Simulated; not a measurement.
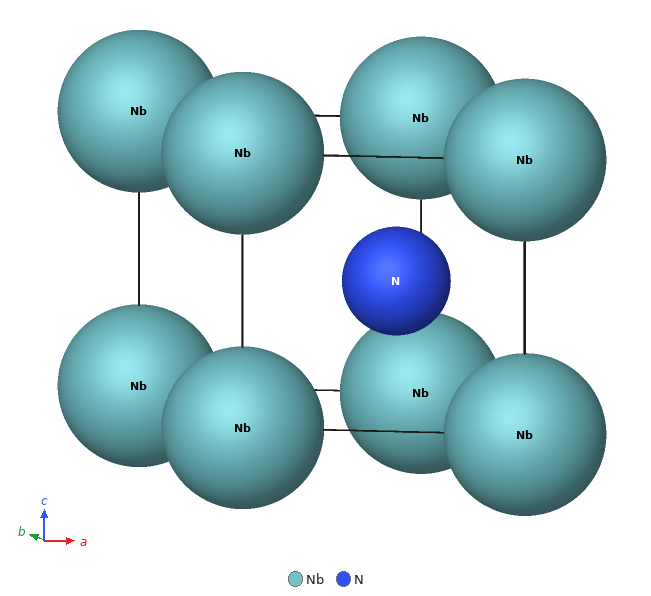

View slightly off an axis, drawn as a spheres-only model. One conventional unit cell is framed, with atoms on its boundary repeated. Cell: a = 2.95 Å, b = 2.95 Å, c = 2.88 Å, α = 90.00°, β = 90.00°, γ = 120.00°.

The model was built from a structure as deposited in the Crystallography Open Database. Earlier steps of the study may have refined or changed the cell and positions. It was run through an electronic-structure code as a DFT input.

> Explain the picture.

Formula: NbN. Space group: P-6m2 (No. 187). Lattice: primitive hexagonal. Type of structure: tungsten carbide (WC) type. With Z = 1, the cell contains 1 Nb, 1 N. The neighbours of Nb are eight Nb and six N (about 2.9 to 3.0 Å to Nb, 2.2 Å to N). The N atoms are each bonded to six Nb in a trigonal prismatic arrangement at about 2.2 Å.

Calculation details: DFT r2SCAN, scalar-relativistic, plane waves, PAW; plane-wave cutoff 500 eV, k-grid 18×18×14, Gaussian smearing of 0.1 eV, no spin polarisation.

> Predict the gap.

No gap: in this calculation bands cross the Fermi level.

> Give the Bader charge of each element.

Nb +1.59 e; N -1.59 e.

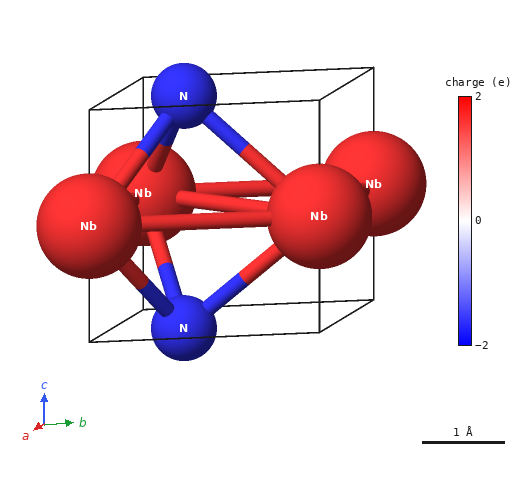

The atoms coloured by those charges. The run's cell of 2 atoms is drawn, so axes and origin can differ from the first picture.

> Has the structure come to rest?

Yes. All forces vanish to within 0.01 eV/Å. The pressure is 0.0 GPa, close to zero.

Time and hardware: the r2SCAN single point behind this (2 atoms in its input) needed 60 s of wall time on one thread of Intel Xeon Platinum 8488C (Sapphire Rapids). Launch command: `dft run input.yaml --threads 1 --pin off --max-ram 2560MiB --backend cpu --events-out ev --progress --plain --runs-dir out`. The host was shared, and the program was a development build.
